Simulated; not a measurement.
**Run report: Ag, single-point calculation**

The run: single-point calculation of Ag (I4/mmm, 1 atom in the cell). Method and program: DFT PBE, scalar-relativistic, plane waves, PAW, no spin polarisation.

The structure derives from an entry of the Crystallography Open Database. It belongs to a series of runs on one base structure; here: strain +0.0375 x Voigt [1, 1, 0, 0, 0, 0], atoms carried along. Figures and captions count atoms from 1; the log counts them from 0 in places.

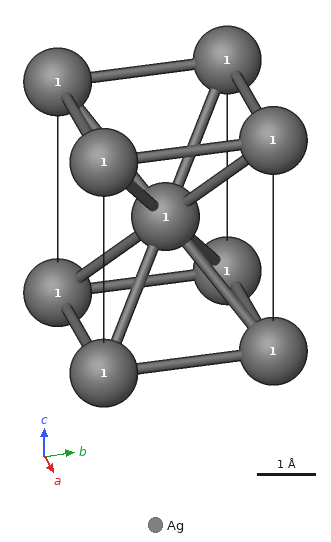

**Figure 1.** The structure as given in the input (ball-and-stick view of the cell 2 times as large as that of the calculation, set on its symmetry axes, seen at an oblique angle; atoms are numbered from 1 in the order of the input). An atom can appear more than once, as a periodic image.

## Input file
```yaml
crystal:
  lattice:
    - [0.0, 2.1513555371, 2.0735956984]
    - [2.1513555371, 0.0, 2.0735956984]
    - [2.1513555371, 2.1513555371, 0.0]
  atoms:
    - { symbol: Ag, position: [0.0, 0.0, 0.0] }
basis:
  ecutwfc: 420
kpoints:
  mp_grid: { grid: [24, 24, 24] }
hamiltonian:
  xc: pbe
scf:
  occupations: { method: gaussian, width: 0.15 }
output:
  forces: true
  stress: true
  eigenvalues: true
  write_density: true
  write_potential: true
  elf: true
  volumetric_format: npy
```

Hardware: 1 thread of Intel Xeon (Sapphire Rapids), 16 GiB of memory available, shared host.

Run as:
```bash
dft run input.yaml --threads 1 --pin off --max-ram 2560MiB --backend cpu --events-out ev --progress --plain --runs-dir out
```

## Log
```
Engine: dft, x86_64-unknown-linux-gnu
Pseudopotentials: kind: paw
Pseudopotential: Ag, paw, valence charge 19, recommended cutoff 420 eV (normal), Ag.paw
Functional definition: PBE
  parameter kappa = 0.804
  parameter beta = 0.06672455060314922
  exchange = pbe_x(kappa = kappa, mu = beta*pi^2/3)
  correlation = pbe_c(beta = beta)
Crystal: 1 atoms, lattice volume = 19.195 Å³
Basis set: ecut = 420 eV, 363 PW (Γ), exchange–correlation on 40×40×48 points (8 copies of the dense FFT grid, shifted against one another)
Bands: 14, of which v1, the nominal top of the filled ones, is band 10 counted from 1 (9 counted from 0)
Symmetry: 16 space group operations
Space group: I4/mmm (ITA 139), of the structure as read, at distance tolerance 2.7e-5 Å
k-points: 1063 of 13824
Non-local potential: Ag, projectors of the file, l = 0: 3, l = 1: 2, l = 2: 2, l = 3: 1
PAW form: soft (Blöchl's): semilocal exchange-correlation on the pseudo side does not see the compensation charge
PAW one-centre angular grid: Ag, 590 points (default); XC on 64 Gauss nodes
Initial density: superposition of atomic densities (neutral atoms: chi_scale 0, normalization atom), corrected by the library's trained network
Initial wavefunctions: pseudopotential atomic-orbital guess
Functional: x = pbe(κ = 0.804, μ = 0.2195149727645171), c = pbe(β = 0.06672455060314922)
SCF iter   1: F=—  HF=-7590.529747 eV  |F-HF|=—  |Δ(HF+E_count)|=         —  Δρ=9.02e-4  dr2=7.31e-5  ethr=1.77e-3  ⟨swp⟩=4.7  Hψ=72154  notcnv=0
preconditioner: auto → none  [metal: Δε(μ)=0.023 eV  Ē_g=15.112 eV  σ=0.150 eV  W_gap=0.09  n_scr=8 (ndim 8)  ℏωp=28.1 eV  f_vac=0.000  D(μ)=0.24/eV (n_scr^D=0)  sad-step TF]
SCF iter   2: F=—  HF=-7590.529934 eV  |F-HF|=—  |Δ(HF+E_count)|=   1.87e-4  Δρ=4.01e-4  dr2=7.89e-6  ethr=3.85e-7  ⟨swp⟩=2.6  Hψ=32554  notcnv=0
SCF iter   3: F=—  HF=-7590.529960 eV  |F-HF|=—  |Δ(HF+E_count)|=   2.63e-5  Δρ=1.23e-4  dr2=7.75e-7  ethr=4.15e-8  ⟨swp⟩=2.0  Hψ=20144  notcnv=0
iter 4 did not close the SCF: its close was put off for the readings that it lacked (scf_convergence_deferred on its scf_iter line)
SCF iter   4: F=-7590.529963 eV  HF=-7590.529963 eV  |F-HF|=1.45e-8  |Δ(HF+E_count)|=   3.05e-6  Δρ=1.49e-5  dr2=3.24e-8  ethr=4.08e-9  ⟨swp⟩=2.0  Hψ=20368  notcnv=0
iter 5 did not close the SCF: its close was put off for the readings that it lacked (scf_convergence_deferred on its scf_iter line)
SCF iter   5: F=-7590.529963 eV  HF=-7590.529963 eV  |F-HF|=2.78e-10  |Δ(HF+E_count)|=  9.91e-10  Δρ=1.34e-6  dr2=1.07e-10  ethr=1.71e-10  ⟨swp⟩=2.4  Hψ=21877  notcnv=0
SCF iter   6: F=-7590.529963 eV  HF=-7590.529963 eV  |F-HF|=0.00e0  |Δ(HF+E_count)|=  3.04e-10  Δρ=1.31e-7  dr2=2.06e-12  ethr=1.00e-12  ⟨swp⟩=4.8  Hψ=66423  notcnv=0
SCF 1 converged in 6 iterations: F = -7590.529963 eV  dr2 = 2.06e-12
  greatest PAW one-centre occupation: 1.000 electrons in one spin orbital (limit 2), on the Ag atom at site 0 (counted from 0), in its partial waves of l = 0
SCF converged after 6 iterations
Free energy (F): -7590.529963 eV
Harris-Foulkes:  -7590.529963 eV  (|F-HF|=0.00e0)
Internal energy: -7590.527214 eV  (E = F + TS)
E sigma→0 (E₀):  -7590.528589 eV
Entropy (-TS):   -0.002749 eV (-2.749 meV/atom)
Fermi energy:    14.881588 eV
--- Per-component energies (eV) ---
  E_band       = -276.128663
  E_kinetic    = 526.212446
  E_local      = -2377.022529  (includes V_loc(G=0)·N_el)
  E_nonlocal   = 80.339348
  E_hartree    = 1070.108854
  E_xc         = -184.181589
  E_vxc        = -233.940124  (∫ρ·V_xc dr)
  E_paw        = -3902.259594  (= ΣΔE_a)
  E_vpaw       = -411.935909  (= ΣTr[D̂ρ^β])
  E_aug_tail   = 0.000310  (compensation charges beyond the density's cutoff)
  E_ewald      = -2803.724461
  E_smearing   = -0.002749  (= −TS)
  E_closure    = 0.000000  (closes the sum)
  Σ components = -7590.529963   (vs F -7590.529963, Δ=0.00e0)
--- Forces (eV/Å), atoms counted from 1 ---
  atom   1  Ag    -0.00000000     0.00000000     0.00000000
  max |Σ_I F_I| component: 2.47e-32 eV/Å
--- Stress (GPa, compression-positive) ---
       -5.656846       0.000000       0.000000
        0.000000      -5.656846       0.000000
        0.000000      -0.000000      -4.877067
  P = ⅓ Tr σ = -5.3969 GPa (-53.969 kbar)
--- Band table (eV; the first three rows and the last of 1063) ---
  k-point 0: bands = ["-76.8425", "-40.2671", "-40.2671", "-40.2666", "7.8828", "10.3822", "10.3822", "10.5674", "11.1825", "11.3725", "30.4660", "33.2427", "33.2427", "33.5728"]
  k-point 1: bands = ["-76.8423", "-40.2687", "-40.2674", "-40.2670", "7.9326", "10.3806", "10.3951", "10.5714", "11.1792", "11.3665", "30.4597", "32.8271", "33.2465", "33.4905"]
  k-point 2: bands = ["-76.8418", "-40.2738", "-40.2684", "-40.2676", "8.0792", "10.3717", "10.4304", "10.5888", "11.1726", "11.3508", "30.3249", "31.8604", "33.2519", "33.4693"]
  k-point 1062: bands = ["-76.8288", "-40.3661", "-40.3118", "-40.3118", "9.1216", "9.2250", "11.9005", "12.1093", "12.1093", "16.9323", "21.2746", "24.4851", "24.4851", "30.1623"]
```

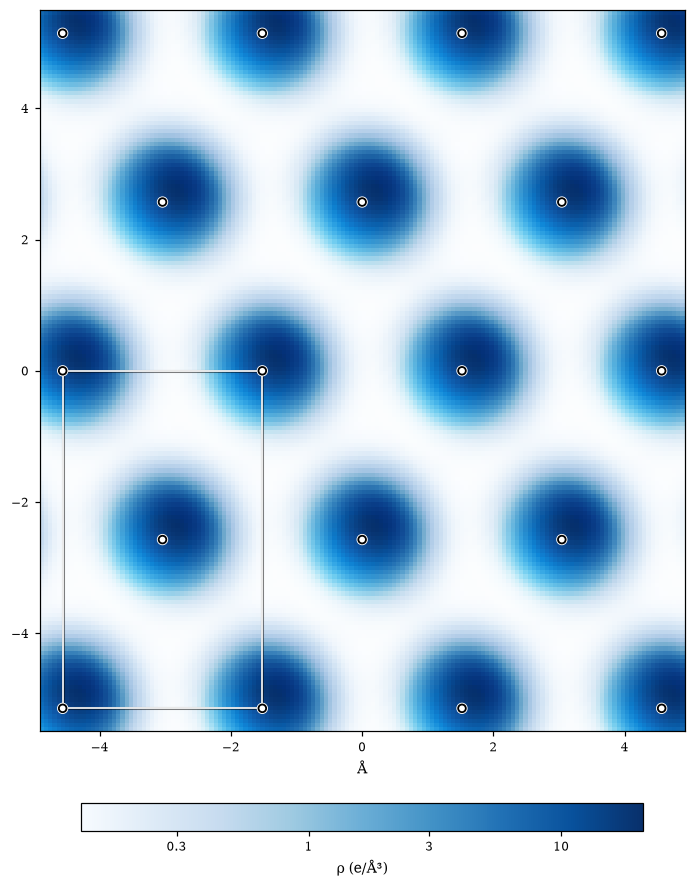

**Figure 2.** Valence electron density on the (101̄) plane of the conventional cell. Circles mark the nuclei in the plane (Ag). The section cuts through Ag sites. Ag–Ag (2.99 Å): ρ at the midpoint is about 0.18 e/Å³. Ag–Ag (3.04 Å): ρ at the midpoint is about 0.17 e/Å³. Away from the nuclei the density in this plane falls to 0.13 e/Å³ at its lowest. The plotted fields are those of the smooth pseudo-waves, so they aren't physical inside the PAW spheres.

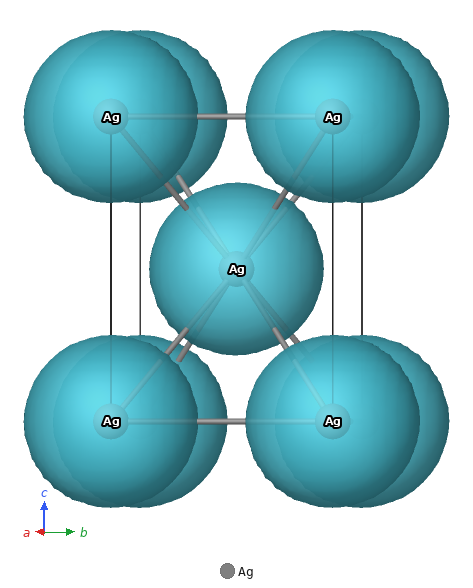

**Figure 3.** Isosurface of the valence pseudo-density at 0.3 e/Å³ (cyan), seen at an oblique angle. Sticks mark near contacts. The outline is the cell set on symmetry axes. At this value the density breaks into separate islands; it holds about 90 % of the electrons treated as valence (semicore included). It is pinched off along the Ag–Ag (2.99 Å) and Ag–Ag (3.04 Å) contacts. On the grid the lowest density along these lines, outside the cores, is 0.18 e/Å³ (Ag–Ag, 2.99 Å) and 0.17 e/Å³ (Ag–Ag, 3.04 Å).

## Results in brief

| quantity | value |
| --- | --- |
| outcome | converged |
| space group (tolerance 0.01 Å) | I4/mmm (139) |
| electrons treated | 19 |
| free energy | −7590.5300 eV |
| Fermi energy | 14.882 eV |
| gap on the k-point mesh | none (metallic) |
| pressure | −5.40 GPa |
| largest force (length of the vector) | under 0.001 eV/Å |
| wall time | 12 s |
| peak memory | 0.57 GiB |

The cell is under a tension of 5.4 GPa at this level, so it is not at its volume of zero pressure.
